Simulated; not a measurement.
**Single-point calculation, with input and output: Sn32BO31 (part 2 of 3)**

Continued. System: Sn32BO31 (defect cell, 64 atoms in the cell). Method: DFT PBE, scalar-relativistic, plane waves, PAW, spin-polarised; cutoff 420 eV, 1×1×1 k-mesh, Gaussian smearing of 0.05 eV, collinear spins. The structure derives from an entry of the Crystallography Open Database.

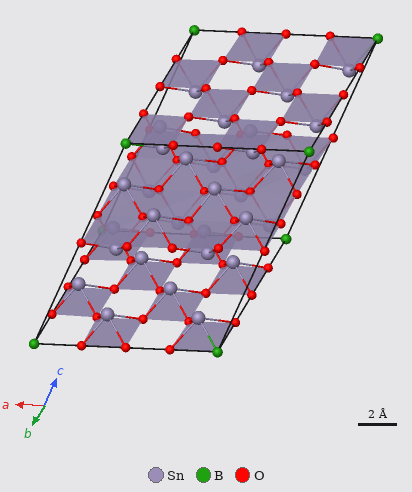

*The input geometry (polyhedral view of the cell of the calculation, seen at an oblique angle; polyhedra are completed across the faces of the cell). An atom can appear more than once, as a periodic image.*

## Log, continued
```
SCF iter   1: F=—  HF=-210535.621312 eV  |F-HF|=—  |Δ(HF+E_count)|=         —  Δρ=3.12e-2 (↑2.85e-2 ↓3.12e-2)  dr2=9.88e1  dr2_m=1.55e-1  M=0.514 μB ∫|m|=0.620 μB  β_m=0.30  ethr=3.10e-3  ⟨swp⟩=6.0  Hψ=3342  notcnv=0  defer=3
preconditioner: auto → Resta (q_TF=auto, 2.484 Å⁻¹)  ε∞=3.3  [insulator: Δε(μ)=0.895 eV  Ē_g=18.308 eV  σ=0.050 eV  W_gap=0.67  n_scr=290 (ndim 8)  ℏωp=28.0 eV  f_vac=0.000  D(μ)=44.61/eV (n_scr^D=388)  ε∞_Penn≈3.3]
spin=Collinear: Resta preconditioning applied to the charge; magnetization (m = ρ↑ − ρ↓) channel mixes plain (no charge-response kernel on spin).
SCF iter   2: F=—  HF=-210521.021058 eV  |F-HF|=—  |Δ(HF+E_count)|=    1.46e1  Δρ=1.64e-2 (↑1.60e-2 ↓1.64e-2)  dr2=1.66e1  dr2_m=8.24e-2  M=1.354 μB ∫|m|=1.410 μB  β_m=0.30  ethr=3.10e-3  ⟨swp⟩=3.0  Hψ=1162  notcnv=0  defer=116
SCF iter   3: F=—  HF=-210518.317478 eV  |F-HF|=—  |Δ(HF+E_count)|=    2.70e0  Δρ=1.00e-2 (↑9.49e-3 ↓1.00e-2)  dr2=7.21e0  dr2_m=2.92e-2  M=1.041 μB ∫|m|=1.144 μB  β_m=0.30  ethr=2.60e-3  ⟨swp⟩=3.0  Hψ=908  notcnv=0  defer=112
SCF iter   4: F=—  HF=-210518.655661 eV  |F-HF|=—  |Δ(HF+E_count)|=   3.38e-1  Δρ=8.27e-3 (↑7.83e-3 ↓8.27e-3)  dr2=1.11e1  dr2_m=1.83e-2  M=1.000 μB ∫|m|=1.105 μB  β_m=0.30  ethr=1.13e-3  ⟨swp⟩=4.5  Hψ=1832  notcnv=0  defer=112
SCF iter   5: F=—  HF=-210517.337843 eV  |F-HF|=—  |Δ(HF+E_count)|=    1.32e0  Δρ=4.13e-3 (↑4.13e-3 ↓3.05e-3)  dr2=1.13e0  dr2_m=1.72e-2  M=1.376 μB ∫|m|=1.464 μB  β_m=0.30  ethr=1.13e-3  ⟨swp⟩=2.5  Hψ=916  notcnv=0  defer=118
SCF iter   6: F=—  HF=-210517.391081 eV  |F-HF|=—  |Δ(HF+E_count)|=   5.32e-2  Δρ=3.70e-3 (↑1.90e-3 ↓3.70e-3)  dr2=5.91e-1  dr2_m=4.35e-2  M=1.994 μB ∫|m|=2.066 μB  β_m=0.30  ethr=1.78e-4  ⟨swp⟩=3.5  Hψ=913  notcnv=0  defer=115
SCF iter   7: F=—  HF=-210517.404137 eV  |F-HF|=—  |Δ(HF+E_count)|=   1.31e-2  Δρ=2.22e-3 (↑2.22e-3 ↓1.60e-3)  dr2=5.81e-2  dr2_m=3.17e-2  M=2.173 μB ∫|m|=2.272 μB  β_m=0.30  ethr=9.27e-5  ⟨swp⟩=3.5  Hψ=979  notcnv=0  defer=108
SCF iter   8: F=—  HF=-210517.436642 eV  |F-HF|=—  |Δ(HF+E_count)|=   3.25e-2  Δρ=1.57e-3 (↑1.56e-3 ↓1.57e-3)  dr2=4.19e-3  dr2_m=2.38e-2  M=2.330 μB ∫|m|=2.447 μB  β_m=0.30  ethr=9.12e-6  ⟨swp⟩=2.0  Hψ=917  notcnv=0  defer=108
SCF iter   9: F=—  HF=-210517.458732 eV  |F-HF|=—  |Δ(HF+E_count)|=   2.21e-2  Δρ=1.32e-3 (↑1.08e-3 ↓1.32e-3)  dr2=5.87e-3  dr2_m=1.44e-2  M=2.423 μB ∫|m|=2.559 μB  β_m=0.30  ethr=6.58e-7  ⟨swp⟩=2.5  Hψ=1038  notcnv=0  defer=108
SCF iter  10: F=—  HF=-210517.471506 eV  |F-HF|=—  |Δ(HF+E_count)|=   1.28e-2  Δρ=1.01e-3 (↑8.52e-4 ↓1.01e-3)  dr2=2.53e-3  dr2_m=8.75e-3  M=2.515 μB ∫|m|=2.669 μB  β_m=0.30  ethr=6.58e-7  ⟨swp⟩=2.0  Hψ=989  notcnv=0  defer=108
SCF iter  11: F=—  HF=-210517.479356 eV  |F-HF|=—  |Δ(HF+E_count)|=   7.85e-3  Δρ=7.46e-4 (↑7.16e-4 ↓7.46e-4)  dr2=1.86e-4  dr2_m=5.46e-3  M=2.602 μB ∫|m|=2.773 μB  β_m=0.30  ethr=3.97e-7  ⟨swp⟩=2.5  Hψ=1137  notcnv=0  defer=108
Mixer restart at iter 11: flushing history
spin-set hold released at iteration 11 (site moments contracting): the magnetisation degrees of freedom join the quasi-Newton model from the next iteration; the mixer history was flushed
SCF iter  12: F=—  HF=-210517.484900 eV  |F-HF|=—  |Δ(HF+E_count)|=   5.54e-3  Δρ=5.90e-4 (↑5.80e-4 ↓5.90e-4)  dr2=9.46e-5  dr2_m=3.49e-3  M=2.682 μB ∫|m|=2.868 μB  β_m=0.59  ethr=2.91e-8  ⟨swp⟩=3.0  Hψ=1412  notcnv=0  defer=108
SCF iter  13: F=—  HF=-210517.498904 eV  |F-HF|=—  |Δ(HF+E_count)|=   1.40e-2  Δρ=1.48e-4 (↑1.35e-4 ↓1.48e-4)  dr2=1.50e-4  dr2_m=1.91e-4  M=2.923 μB ∫|m|=3.185 μB  β_m=0.76  ethr=1.48e-8  ⟨swp⟩=4.0  Hψ=1977  notcnv=0  defer=108
SCF iter  14: F=—  HF=-210517.500263 eV  |F-HF|=—  |Δ(HF+E_count)|=   1.36e-3  Δρ=8.13e-5 (↑8.13e-5 ↓7.85e-5)  dr2=2.56e-4  dr2_m=3.27e-5  M=2.960 μB ∫|m|=3.252 μB  β_m=0.73  ethr=1.48e-8  ⟨swp⟩=3.0  Hψ=1666  notcnv=0  defer=108
SCF iter  15: F=—  HF=-210517.500379 eV  |F-HF|=—  |Δ(HF+E_count)|=   1.16e-4  Δρ=3.10e-5 (↑2.80e-5 ↓3.10e-5)  dr2=1.34e-5  dr2_m=5.83e-6  M=2.968 μB ∫|m|=3.266 μB  β_m=0.75  ethr=1.48e-8  ⟨swp⟩=2.5  Hψ=971  notcnv=0  defer=108
SCF iter  16: F=—  HF=-210517.500428 eV  |F-HF|=—  |Δ(HF+E_count)|=   4.96e-5  Δρ=1.33e-5 (↑1.11e-5 ↓1.33e-5)  dr2=4.61e-6  dr2_m=6.66e-7  M=2.971 μB ∫|m|=3.275 μB  β_m=0.68  ethr=2.11e-9  ⟨swp⟩=3.0  Hψ=972  notcnv=0  defer=108
SCF iter  17: F=—  HF=-210517.500430 eV  |F-HF|=—  |Δ(HF+E_count)|=   1.72e-6  Δρ=4.85e-6 (↑4.85e-6 ↓2.44e-6)  dr2=1.99e-7  dr2_m=1.02e-7  M=2.972 μB ∫|m|=3.278 μB  β_m=0.72  ethr=7.23e-10  ⟨swp⟩=2.5  Hψ=955  notcnv=0  defer=108
SCF iter  18: F=—  HF=-210517.500430 eV  |F-HF|=—  |Δ(HF+E_count)|=   9.69e-8  Δρ=2.91e-6 (↑1.36e-6 ↓2.91e-6)  dr2=1.41e-7  dr2_m=1.92e-8  M=2.972 μB ∫|m|=3.278 μB  β_m=0.63  ethr=1.57e-11  ⟨swp⟩=13.0  Hψ=4361  notcnv=0
SCF iter  19: F=—  HF=-210517.500430 eV  |F-HF|=—  |Δ(HF+E_count)|=   3.14e-9  Δρ=6.50e-7 (↑5.94e-7 ↓6.50e-7)  dr2=1.98e-9  dr2_m=3.60e-9  M=2.972 μB ∫|m|=3.278 μB  β_m=0.73  ethr=1.57e-11  ⟨swp⟩=2.0  Hψ=1754  notcnv=0
SCF iter  20: F=-210517.500430 eV  HF=-210517.500430 eV  |F-HF|=6.40e-10  |Δ(HF+E_count)|=   1.36e-8  Δρ=2.68e-7 (↑2.68e-7 ↓2.67e-7)  dr2=1.63e-9  dr2_m=3.13e-10  M=2.972 μB ∫|m|=3.278 μB  ethr=1.00e-12  ⟨swp⟩=3.5  Hψ=1664  notcnv=0
SCF 1 converged in 20 iterations: F = -210517.500430 eV  dr2 = 1.63e-9
  greatest PAW one-centre occupation: 0.993 electrons in one spin orbital (limit 2), on the Sn atom at site 11 (counted from 0), in its partial waves of l = 2
SCF converged after 20 iterations
Magnetization: 2.9724 μB (319.9862 up, 317.0138 down)
Absolute magnetization: 3.2926 μB (∫|ρ↑−ρ↓|, with the PAW one-centre terms)
Spin contamination: 0.0325 ħ² per cell (⟨S²⟩ above its minimum at these occupations)
Per-site moments (μB) at R_I (Å): [(0.00787198026960478, 0.9147350649597301), (0.027392560690918014, 0.9007442482240385), (0.00787482278835237, 0.9151880300686942), (0.002047890956365436, 0.9027953050078857), (0.0010573153282254434, 0.9128319065699405), (0.0023361588346002137, 0.9189394704494108), (0.002496452024181317, 0.9150127309723107), (0.0020435766339260944, 0.902981694132937), (0.0020235688252459054, 0.9032390940645506), (0.001067004155016224, 0.9127115667661766), (0.002296078921474402, 0.9183882125825523), (0.002507744233150843, 0.9150430623813715), (0.0020480384135155945, 0.9018712696887204), (0.007751671316592446, 0.9142645680860039), (0.02748082950858226, 0.900726204962804), (0.00781625146778513, 0.9143499650490426), (0.00761966109774617, 0.9153489432121004), (0.0075761180535567725, 0.9153812210783449), (0.001996388081119801, 0.904379292650958), (0.0019940329740598447, 0.9026937850546576), (0.02773821929120278, 0.9013713351758844), (0.0023911184886962803, 0.9146601038494742), (0.0023199781291919474, 0.9190394685433484), (0.0010971960274262862, 0.9123867030662202), (0.002394068264658176, 0.9149925529256769), (0.0023216055367757857, 0.920698552609476), (0.0011049407714781817, 0.9121860476319792), (0.027971746297969335, 0.9016308584261983), (0.0020155300861252295, 0.9037071188929504), (0.0020032953066863044, 0.9036734749369484), (0.0074876640216895935, 0.9148939730630989), (0.007521049778946941, 0.9145320717067897), (0.5698372511195972, 0.9531430765916934), (-0.0043127596307034905, 0.9123867030662202), (-0.004192096156816863, 0.9127115667661766), (0.037278558564098736, 0.9187988308873795), (0.014509761890662373, 0.9250434310610353), (0.03726157464075442, 0.9191275522773564), (-0.004178529143396559, 0.9128319065699405), (0.005572851086847758, 0.9007442482240385), (-0.004329643675861977, 0.9121860476319792), (0.005721183074168056, 0.9013713351758844), (-0.002176839910224608, 0.919979517968289), (-0.003920351353324713, 0.920698552609476), (-0.002030935326339197, 0.9208072351958313), (0.005869994846014702, 0.9016308584261983), (0.005555974894316339, 0.900726204962804), (0.014499399476619927, 0.9253553137990244), (0.07490372436674692, 0.9026937850546576), (0.002144825858233771, 0.9147350649597301), (0.0018989500837889581, 0.9150430623813715), (0.07467717396576468, 0.9018712696887204), (0.001979152106451447, 0.9150127309723107), (0.07472429548947983, 0.9027953050078857), (0.0745294710063165, 0.902981694132937), (0.00217898205592156, 0.9146601038494742), (-0.0017946778498138095, 0.9190394685433484), (0.0019648598439338917, 0.9145320717067897), (0.0021692075158748275, 0.9143499650490426), (-0.0018031637390492513, 0.9189394704494108), (0.002158743995373558, 0.9142645680860039), (-0.0017749964026388275, 0.9183882125825523), (-0.0017897022512550348, 0.9190639120512358), (0.0019181475448558061, 0.9148939730630989)]
Free energy (F): -210517.500430 eV
Harris-Foulkes:  -210517.500430 eV  (|F-HF|=6.40e-10)
Internal energy: -210517.497933 eV  (E = F + TS)
E sigma→0 (E₀):  -210517.499181 eV
Entropy (-TS):   -0.002497 eV (-0.039 meV/atom)
Fermi energy:    9.921155 eV
--- Per-component energies (eV) ---
  E_band       = -2905.002920
  E_kinetic    = 11451.669505
  E_local      = -41680.642123  (includes V_loc(G=0)·N_el)
  E_nonlocal   = 481.062213
  E_hartree    = 22684.049776
  E_xc         = -14559.659914
  E_vxc        = -6027.706009  (∫ρ·V_xc dr)
  E_paw        = -137355.902444  (= ΣΔE_a)
  E_vpaw       = -12497.563712  (= ΣTr[D̂ρ^β])
  E_aug_tail   = 0.074548  (compensation charges beyond the density's cutoff)
  E_ewald      = -51538.149493
  E_smearing   = -0.002497  (= −TS)
  E_closure    = -0.000000  (closes the sum)
  Σ components = -210517.500430   (vs F -210517.500430, Δ=0.00e0)
--- Forces (eV/Å), atoms counted from 1 ---
  atom   1  Sn     0.00468092     0.00060543    -0.00153829
  atom   2  Sn    -0.01543099     0.00054115    -0.01891081
  atom   3  Sn    -0.00369240     0.00166626     0.00111399
  atom   4  Sn    -0.00197550     0.00144804    -0.00519585
  atom   5  Sn    -0.00520167     0.00212336    -0.00074517
  atom   6  Sn     0.00322091     0.00043098    -0.00101321
  atom   7  Sn     0.00423718     0.00233745    -0.00169557
  atom   8  Sn     0.00047280    -0.00108729    -0.00446611
  atom   9  Sn     0.00107400     0.00354884    -0.00055621
  atom  10  Sn     0.00360523     0.00229584     0.00508047
  atom  11  Sn    -0.00181413    -0.00424490     0.00525474
  atom  12  Sn    -0.00434212     0.00161103    -0.00142206
  atom  13  Sn     0.00211550    -0.00327919    -0.00630786
  atom  14  Sn     0.00311339    -0.00150840    -0.00394225
  atom  15  Sn     0.01771437    -0.00176667    -0.01512591
  atom  16  Sn    -0.00354536    -0.00242387    -0.00017501
  atom  17  Sn     0.00182523     0.00353539     0.00404095
  atom  18  Sn    -0.00354618     0.00058308     0.00340446
  atom  19  Sn     0.00000669     0.00308288    -0.00055360
  atom  20  Sn     0.00095471     0.00056072    -0.00305176
  atom  21  Sn     0.00150851    -0.02029001     0.01243819
  atom  22  Sn    -0.00120450     0.00419030     0.00296284
  atom  23  Sn    -0.00104912    -0.00058147     0.00018857
  atom  24  Sn     0.00178222    -0.00446147    -0.00566405
  atom  25  Sn     0.00206964    -0.00491601     0.00453336
  atom  26  Sn     0.00233814    -0.00864926     0.00024902
  atom  27  Sn     0.00312182    -0.00030230     0.00467908
  atom  28  Sn     0.00254135     0.02061061     0.00857699
  atom  29  Sn     0.00108163     0.00158332     0.00412274
  atom  30  Sn    -0.00341628     0.00005607    -0.00220144
  atom  31  Sn    -0.00267894     0.00059825     0.00647969
  atom  32  Sn    -0.00043421    -0.00193098     0.00733247
  atom  33  B     -0.00266339     0.00359712    -0.00215962
  atom  34  O      0.00055123     0.00005180    -0.00392905
  atom  35  O     -0.00250832    -0.00009377     0.00306560
  atom  36  O      0.00266571    -0.00210955    -0.00083485
  atom  37  O     -0.00102117    -0.00023709    -0.00209757
  atom  38  O     -0.00641783    -0.00125844     0.00460868
  atom  39  O     -0.00214185     0.00029778     0.00572681
  atom  40  O      0.00195597     0.00718017     0.00057609
  atom  41  O     -0.00029958     0.00368806    -0.00506854
  atom  42  O     -0.00028046    -0.00203704     0.00162283
  atom  43  O     -0.00193343    -0.00032387    -0.00729440
  atom  44  O      0.00190213    -0.01189203    -0.00164736
  atom  45  O     -0.00326083     0.00044419     0.00382234
  atom  46  O      0.00512937     0.00272178     0.00775999
  atom  47  O     -0.00437747     0.00248547     0.00185143
  atom  48  O     -0.00267456     0.00132116    -0.00247205
  atom  49  O     -0.00083782     0.00017194     0.00592555
  atom  50  O      0.00313650    -0.00208924     0.00476719
  atom  51  O     -0.00299923    -0.00535830    -0.00711452
  atom  52  O      0.00474263    -0.00090825    -0.00047060
  atom  53  O      0.00232450     0.00720295    -0.00643109
  atom  54  O     -0.00247362     0.00027773     0.00431103
  atom  55  O      0.00113098    -0.00453530    -0.00291245
  atom  56  O     -0.00572252    -0.00066047     0.00606175
  atom  57  O     -0.00013699    -0.00544122     0.00320367
  atom  58  O      0.00641934    -0.00002803     0.00198348
  atom  59  O     -0.00067494    -0.00464620    -0.00027093
  atom  60  O      0.00271311     0.00120667    -0.00305790
  atom  61  O      0.00243802     0.00519292    -0.00347271
  atom  62  O     -0.00016104    -0.00737936    -0.00221618
  atom  63  O     -0.00130281     0.01122411    -0.00131824
  atom  64  O     -0.00235414     0.00596719    -0.00042483
  max |Σ_I F_I| component: 1.40e-5 eV/Å
--- Band table (eV) ---
  k-point 0 ↑: bands = ["-12.0082", "-11.9736", "-11.9734", "-11.9727", "-11.9710", "-11.9642", "-11.9535", "-11.9525", "-11.9335", "-11.9297", ... 174 levels left out ..., "-8.0017", "-8.0005", "-7.9989", "-7.9936", "-7.9248", "-7.5765", "-7.5457", "0.4577", "0.6907", "1.0671", "1.0672", "1.1909", "1.1912", "1.4513", "1.4666", "1.4938", "1.4962", "1.5637", "1.5669", "1.5733", "1.5893", "2.3211", "2.3737", "2.3740", "2.4091", "2.4411", "2.5737", "2.5743", "2.6314",
      "2.6825", "2.8518", "2.8521", "2.8532", "2.8811", "2.9301", "2.9841", "2.9865", "3.0637", "3.5639", "3.6887", "3.6909", "3.6930", "3.7284", "3.7705", "3.7723", "3.7993", "3.9077", "3.9083", "4.0659", "4.0665", "4.0820", "4.4282", "4.4299", "4.6293", "4.6302", "4.6584", "4.8304", "4.8971", "4.9249", "5.0596", "5.0599", "5.1250", "5.1467", "5.2796", "5.2800", "5.2961", "5.3246", "5.3264", "5.3307",
      "5.3358", "5.3411", "5.3579", "5.3603", "5.3944", "5.4522", "5.4615", "5.4629", "5.4682", "5.5013", "5.5539", "5.5877", "5.5890", "5.6186", "6.0029", "6.0181", "6.0207", "6.0296", "6.5027", "6.6289", "6.6591", "6.6647", "6.7010", "6.7078", "6.7520", "6.7923", "6.7930", "6.9586", "6.9596", "7.0252", "7.0256", "7.0636", "7.1552", "7.1798", "7.1829", "7.1924", "7.1927", "7.2043", "7.3171", "7.3268",
      "7.3526", "7.3540", "7.3558", "7.4136", "7.5201", "7.5210", "7.5813", "7.6012", "7.6016", "7.7468", "7.9499", "7.9511", "8.1247", "8.1824", "8.1826", "8.4752", "8.5324", "8.5381", "8.7274", "8.7349", "8.7763", "8.7804", "8.7852", "9.4198", "9.5257", "9.5413", "9.8433", "10.0715", "10.3108", "11.9090", "11.9499", "12.0000", "12.0007", "12.0152", "12.0665", "12.0668", "12.0678", "12.1292", "12.1825", "12.2437",
      "12.3105", "12.3160", "12.3178", "12.3216", "12.3565", "12.3603", "12.3608", "12.4512", "12.5240", "12.6803", "12.6877", "12.8130", "12.8438", "12.8445", "13.1074", "13.1840", "13.1845", "13.1857", "13.6430", "13.7332", "13.7979", "13.7988", "13.8007", "13.8172", "13.8394", "13.9968", "14.0149", "14.1279", "14.1321", "14.3579", "14.3626", "14.5595", "14.5690", "14.6044", "14.8586", "15.2128", "15.2781", "15.2800", "15.3111", "15.3669",
      "15.3680", "15.3718", "15.3740", "15.4128", "15.4168", "15.4258", "15.4432", "15.7073", "15.7107", "15.7199", "15.7350"]
```

Cost: the run behind this (64 atoms in its input) needed 1.8 min (wall time) on 8 threads of Arm Neoverse V1, with a peak memory of 2.6 GiB. The command was `dft run input.yaml --threads 8 --pin off --max-ram 16384MiB --backend cpu --events-out ev --progress --plain --runs-dir out`. The host was shared with other jobs. The program was a development build.
